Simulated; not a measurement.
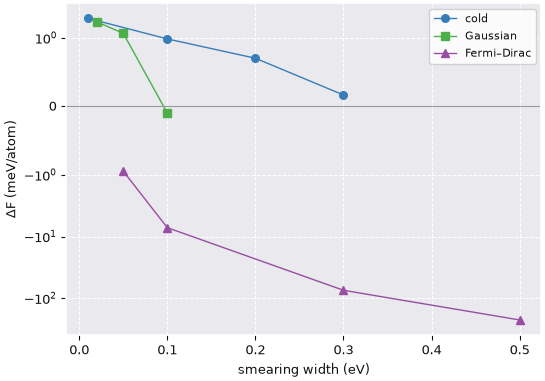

Free energy against smearing width for several smearing schemes.
The run: CaIn (Pm-3m, 2 atoms in the cell), by the program, DFT PBE, scalar-relativistic, plane waves, PAW; cutoff 420 eV, 12×12×12 k-mesh.
ΔF is counted from the tetrahedron result.

**How far does each scheme shift the free energy at its largest width?**

Cold smearing: within 1 meV/atom of zero at 0.3 eV. Gaussian smearing: within 1 meV/atom of zero at 0.1 eV. Fermi–Dirac smearing: −230 meV/atom at 0.5 eV.

Timing: 12 timed runs behind this (PBE single point; inputs of 2 atoms) took 2.1 to 3.4 s of wall time each (median 2.5 s), on 2 threads (processor not recorded). The program was a development build.
